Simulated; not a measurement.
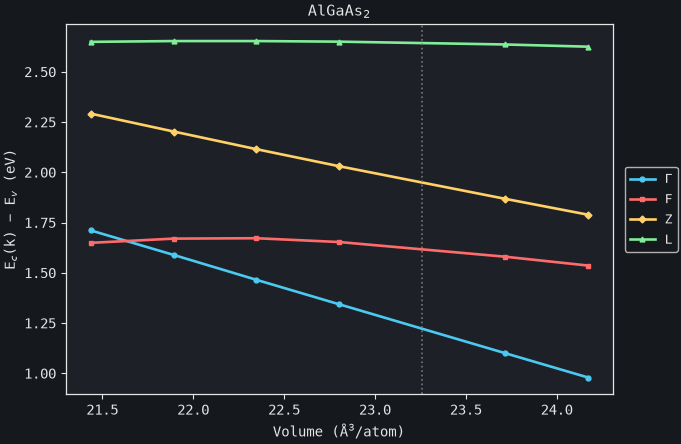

Lowest conduction level at each named k point, counted from the valence-band top at Γ. In reduced coordinates of the cell that was run, F is (0.5, 0.5, 0), Z is (0.5, 0.5, 0.5) and L is (0.5, 0, 0). One run is left out (dotted line).

System: AlGaAs2, space group R3m (No. 160), 4 atoms in the primitive cell. The cell is scaled at fixed shape and fractional positions. At 22.80 Å³/atom, a = 4.011 Å, c = 19.638 Å (hexagonal axes). Method: r2SCAN, built-in PAW, no spin polarisation, no spin-orbit coupling, 8×8×8 k mesh, 500 eV cutoff.

| volume | Γ (eV) | F (eV) | Z (eV) | L (eV) | pressure (GPa) |
| --- | --- | --- | --- | --- | --- |
| 21.44 Å³/atom | 1.71 | 1.65 | 2.29 | 2.65 | 5.3 |
| 21.89 Å³/atom | 1.59 | 1.67 | 2.20 | 2.65 | 3.4 |
| 22.35 Å³/atom | 1.46 | 1.67 | 2.12 | 2.65 | 1.6 |
| 22.80 Å³/atom | 1.34 | 1.65 | 2.03 | 2.65 | 0.1 |
| 23.72 Å³/atom | 1.10 | 1.58 | 1.87 | 2.64 | −2.6 |
| 24.17 Å³/atom | 0.98 | 1.54 | 1.79 | 2.62 | −3.7 |

**Estimate the values at 23.26 Å³/atom.**

Fits through the other points against the logarithm of the volume give 1.22 eV at Γ (a straight line), 1.63 eV at F (a parabola), 1.95 eV at Z (a straight line) and 2.64 eV at L (a straight line). The run itself gives 1.22, 1.62, 1.95 and 2.65 eV, within 0.01 eV of the estimates.

**What are the deformation potentials dE/d ln V?**

Straight lines against ln V have slopes of −6.1 eV at Γ, −4.2 eV at Z and −0.2 eV at L. No slope is given for F, where the curve bends too much.

**Does the lowest of these conduction levels change place?**

Going by straight lines between the points, the lowest is the one at F up to about 21.63 Å³/atom and the one at Γ beyond. With the valence top at Γ, the lowest of these transitions turns from indirect to direct near 21.63 Å³/atom.

Spin-orbit coupling is left out, which matters for As. The PAW data sets were made with another functional. LDA, GGA and most meta-GGA functionals understate gaps. The cell comes from a database of computed structures, and whether it is the stable form of this composition wasn't checked.

Cost: 7 timed runs behind this (r2SCAN single point; inputs of 4 atoms) needed 27 to 44 s of wall time each (median 38 s), on 2 threads of AMD EPYC 7R43 (Zen 3). Launch command: `dft run input.yaml --threads 2 --pin off --max-ram 5632MiB --backend cpu --events-out ev --progress --plain --runs-dir out`. The hosts were shared, so the times are rough. The program was a development build.
